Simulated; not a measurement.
Single-point calculation, with input and output: ZrN

- system: ZrN (Fm-3m, 2 atoms in the cell)
- method: DFT, PBE, paw_fr, spin-orbit coupling

The structure derives from an entry of the Crystallography Open Database. Figures and captions count atoms from 1; the log counts them from 0 in places.

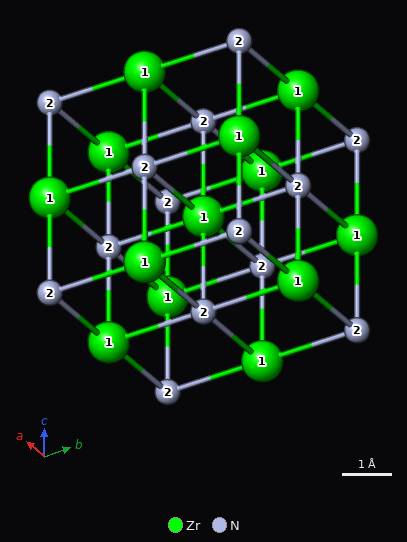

**Figure 1.** The structure (ball-and-stick view of the cell 4 times as large as that of the calculation, set on its symmetry axes, seen at an oblique angle; atoms are numbered from 1 in the order of the input).

**Input file**
```yaml
crystal:
  lattice:
    - [0.0, 2.2973311184, 2.2973311184]
    - [2.2973311184, 0.0, 2.2973311184]
    - [2.2973311184, 2.2973311184, 0.0]
  atoms:
    - { symbol: Zr, position: [0.5, 0.5, 0.5] }
    - { symbol: "N", position: [0.0, 0.0, 0.0] }
basis:
  ecutwfc: 420
kpoints:
  mp_grid: { grid: [16, 16, 16] }
hamiltonian:
  xc: pbe
  pseudopotentials: { kind: paw_fr }
scf:
  occupations: { method: gaussian, width: 0.1 }
output:
  forces: true
  eigenvalues: true
  stress: true
magnetization:
  noncollinear: true
  spin_orbit: true
```

Run on 2 threads of Intel Xeon (Granite Rapids), 192 GiB of memory available, shared host.

Run as:
```bash
dft run input.yaml --threads 2 --pin off --max-ram 5120MiB --backend cpu --events-out ev --progress --plain --runs-dir out
```

**Log**
```
Engine: dft, x86_64-unknown-linux-gnu
Pseudopotentials: kind: paw_fr
Pseudopotential: Zr, paw_fr, valence charge 12, recommended cutoff 420 eV (normal), Zr.paw#standard-fr
Pseudopotential: N, paw_fr, valence charge 5, recommended cutoff 420 eV (normal), N.paw#standard-fr
Functional definition: PBE
  parameter kappa = 0.804
  parameter beta = 0.06672455060314922
  exchange = pbe_x(kappa = kappa, mu = beta*pi^2/3)
  correlation = pbe_c(beta = beta)
non-collinear run that drives no moment, with spin-orbit: no starting moment large enough to seed its density (crystal.atoms[].spin), no starting occupations that ask for one, no magnetisation constraint and no magnetic field, so the semilocal B_xc is pinned to zero
Crystal: 2 atoms, lattice volume = 24.249 Å³
Basis set: ecut = 420 eV, 459 PW (Γ), exchange–correlation on 48×48×48 points (8 copies of the dense FFT grid, shifted against one another)
Bands: 26, of which v1, the nominal top of the filled ones, is band 17 counted from 1 (16 counted from 0)
Symmetry: 48 space group operations + 48 with time reversal
Magnetic group: BNS 225.117 (UNI 1619), of the structure as read, at distance tolerance 2.9e-5 Å
k-points: 145 of 4096
Projection manifold: j_resolved (fully-relativistic pseudo-atomic orbitals)
Non-local potential: Zr, projectors of the file, l = 0: 3, l = 1: 4, l = 2: 4, l = 3: 4
Non-local potential: N, projectors of the file, l = 0: 2, l = 1: 4, l = 2: 2
PAW form: soft (Blöchl's): semilocal exchange-correlation on the pseudo side does not see the compensation charge
PAW one-centre angular grid: Zr, 590 points (default); XC on 64 Gauss nodes
PAW one-centre angular grid: N, 110 points (default); XC on 64 Gauss nodes
Initial density: superposition of atomic densities (chi_scale 0.1, normalization cell, long waves kept (reshape's long-wave potential 0.00 eV rms))
Initial wavefunctions: pseudopotential atomic-orbital guess
Functional: x = pbe(κ = 0.804, μ = 0.2195149727645171), c = pbe(β = 0.06672455060314922)
SCF iter   1: F=—  HF=-4572.253803 eV  |F-HF|=—  |Δ(HF+E_count)|=         —  Δρ=4.30e-2  dr2=5.71e-1  dr2_m=0.00e0 (ungated)  ethr=3.10e-3  |M|=0.00e0 ∫|m|=0.00e0 μB  |m|>n=0.0e0 m-floor=0.0e0 τ_xc=0.0e0  β_m=0.30  ⟨swp⟩=6.1  Hψ=9171  notcnv=0
preconditioner: auto → none  [metal: Δε(μ)=0.051 eV  Ē_g=18.938 eV  σ=0.100 eV  W_gap=0.27  n_scr=8 (ndim 8)  ℏωp=29.2 eV  f_vac=0.000  D(μ)=0.67/eV (n_scr^D=0)  sad-step TF]
SCF iter   2: F=—  HF=-4572.183152 eV  |F-HF|=—  |Δ(HF+E_count)|=   7.07e-2  Δρ=2.84e-2  dr2=1.87e-1  dr2_m=0.00e0 (ungated)  ethr=3.10e-3  |M|=0.00e0 ∫|m|=0.00e0 μB  |m|>n=0.0e0 m-floor=0.0e0 τ_xc=0.0e0  β_m=0.49  ⟨swp⟩=1.0  Hψ=2471  notcnv=0  defer=204
SCF iter   3: F=—  HF=-4572.168112 eV  |F-HF|=—  |Δ(HF+E_count)|=   1.50e-2  Δρ=9.92e-3  dr2=1.69e-2  dr2_m=0.00e0 (ungated)  ethr=1.10e-3  |M|=0.00e0 ∫|m|=0.00e0 μB  |m|>n=0.0e0 m-floor=0.0e0 τ_xc=0.0e0  β_m=0.61  ⟨swp⟩=2.2  Hψ=2435  notcnv=0  defer=404
SCF iter   4: F=—  HF=-4572.167227 eV  |F-HF|=—  |Δ(HF+E_count)|=   8.85e-4  Δρ=6.38e-4  dr2=4.86e-5  dr2_m=0.00e0 (ungated)  ethr=9.95e-5  |M|=0.00e0 ∫|m|=0.00e0 μB  |m|>n=0.0e0 m-floor=0.0e0 τ_xc=0.0e0  β_m=0.76  ⟨swp⟩=2.0  Hψ=2066  notcnv=0  defer=406
SCF iter   5: F=—  HF=-4572.167331 eV  |F-HF|=—  |Δ(HF+E_count)|=   1.04e-4  Δρ=1.39e-4  dr2=2.97e-6  dr2_m=0.00e0 (ungated)  ethr=2.86e-7  |M|=0.00e0 ∫|m|=0.00e0 μB  |m|>n=0.0e0 m-floor=0.0e0 τ_xc=0.0e0  β_m=0.74  ⟨swp⟩=2.7  Hψ=2946  notcnv=0  defer=408
SCF iter   6: F=-4572.167331 eV  HF=-4572.167331 eV  |F-HF|=1.51e-8  |Δ(HF+E_count)|=   7.38e-8  Δρ=2.40e-5  dr2=6.19e-8  dr2_m=0.00e0 (ungated)  ethr=5.88e-10  |M|=0.00e0 ∫|m|=0.00e0 μB  |m|>n=0.0e0 m-floor=0.0e0 τ_xc=0.0e0  ⟨swp⟩=6.8  Hψ=8900  notcnv=0
SCF 1 converged in 6 iterations: F = -4572.167331 eV  dr2 = 6.19e-8
  greatest PAW one-centre occupation: 0.995 electrons in one spin orbital (limit 2), on the Zr atom at site 0 (counted from 0), in its partial waves of l = 0
SCF converged after 6 iterations
Magnetization: |M| = 0.0000 μB,  M = (+0.0000, +0.0000, +0.0000) μB
Absolute magnetization: 0.0000 μB (∫|m|)
  site 0: m = (+0.0000, +0.0000, +0.0000) μB, |m| = 0.0000 μB  (R = 0.95 Å)
  site 1: m = (+0.0000, +0.0000, +0.0000) μB, |m| = 0.0000 μB  (R = 0.95 Å)
Free energy (F): -4572.167331 eV
Harris-Foulkes:  -4572.167331 eV  (|F-HF|=1.51e-8)
Internal energy: -4572.163617 eV  (E = F + TS)
E sigma→0 (E₀):  -4572.165474 eV
Entropy (-TS):   -0.003714 eV (-1.857 meV/atom)
Fermi energy:    17.563241 eV
--- Per-component energies (eV) ---
  E_band       = -28.086912
  E_kinetic    = 467.055749
  E_local      = -626.556384  (includes V_loc(G=0)·N_el)
  E_nonlocal   = 123.190202
  E_hartree    = 188.585091
  E_xc         = -224.118024
  E_vxc        = -270.550705  (∫ρ·V_xc dr)
  E_paw        = -3081.232627  (= ΣΔE_a)
  E_vpaw       = -98.394288  (= ΣTr[D̂ρ^β])
  E_aug_tail   = 0.000118  (compensation charges beyond the density's cutoff)
  E_ewald      = -1419.087741
  E_smearing   = -0.003714  (= −TS)
  E_closure    = 0.000000  (closes the sum)
  Σ components = -4572.167331   (vs F -4572.167331, Δ=0.00e0)
--- Forces (eV/Å), atoms counted from 1 ---
  atom   1  Zr     0.00000000    -0.00000000    -0.00000000
  atom   2  N     -0.00000000     0.00000000    -0.00000000
  max |Σ_I F_I| component: 7.23e-30 eV/Å
--- Stress (GPa, compression-positive) ---
       -0.005156       0.000000       0.000000
        0.000000      -0.005156       0.000000
       -0.000000      -0.000000      -0.005156
  P = ⅓ Tr σ = -0.0052 GPa (-0.052 kbar)
--- Band table (eV; the first three rows and the last of 145) ---
  k-point 0: bands = ["-32.0299", "-32.0299", "-10.8935", "-10.8935", "-9.0967", "-9.0967", "-9.0967", "-9.0967", "1.3104", "1.3104", "14.8723", "14.8723", "14.9381", "14.9381", "14.9381", "14.9381", "17.1413", "17.1413", "17.1413", "17.1413", "17.2165", "17.2165", "19.1367", "19.1367", "19.1367", "19.1367"]
  k-point 1: bands = ["-32.0247", "-32.0247", "-10.9096", "-10.9096", "-9.1326", "-9.1326", "-9.1004", "-9.1004", "1.3894", "1.3894", "14.5622", "14.5622", "14.6705", "14.6705", "14.6986", "14.6986", "17.2608", "17.2608", "17.2664", "17.2664", "17.3367", "17.3367", "19.4281", "19.4281", "19.4292", "19.4292"]
  k-point 2: bands = ["-32.0100", "-32.0100", "-10.9570", "-10.9570", "-9.2303", "-9.2303", "-9.1109", "-9.1109", "1.6144", "1.6144", "13.7831", "13.7831", "14.1413", "14.1413", "14.1612", "14.1612", "17.5089", "17.5089", "17.5837", "17.5837", "17.6284", "17.6284", "20.1729", "20.1729", "20.1773", "20.1773"]
  k-point 144: bands = ["-31.8474", "-31.8474", "-11.3888", "-11.3888", "-9.7677", "-9.7677", "-9.6078", "-9.6078", "2.4355", "2.4355", "12.1555", "12.1555", "12.7490", "12.7490", "12.9024", "12.9024", "18.5575", "18.5575", "18.5954", "18.5954", "22.0092", "22.0092", "22.1781", "22.1781", "23.4306", "23.4306"]
```

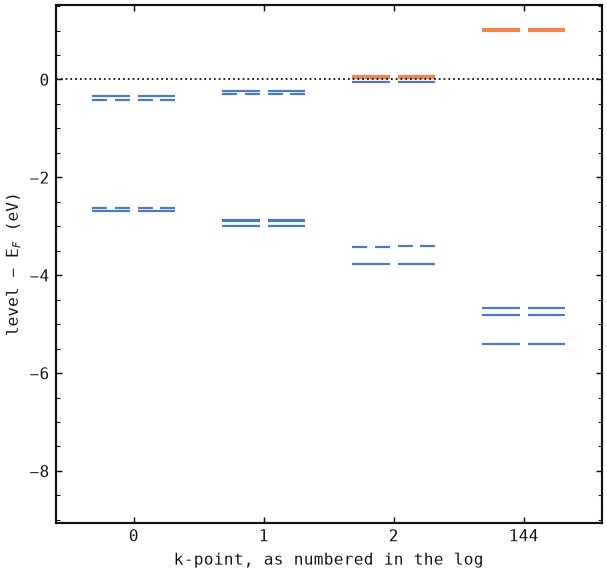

**Figure 2.** Kohn–Sham levels near the Fermi level (dotted) at the few k-points that the log prints; levels within 0.02 eV of each other stand side by side. The system is metallic on the full mesh.

**Key numbers**

```tsv
quantity	value
outcome	converged
space group (tolerance 0.01 Å)	Fm-3m (225)
electrons treated	17
free energy	−4572.1673 eV
Fermi energy	17.563 eV
gap on the k-point mesh	none (metallic)
net moment of the cell	0.00 μB
integrated absolute moment	0.00 μB
pressure	−0.01 GPa
largest force (length of the vector)	under 0.001 eV/Å
wall time	3 s (CPU time 5.7 s)
peak memory	0.54 GiB
```

**Notes**

Settings chosen away from the usual ones: hamiltonian.pseudopotentials set to {"kind": "paw_fr"}; magnetization set to {"noncollinear": true, "spin_orbit": true}.
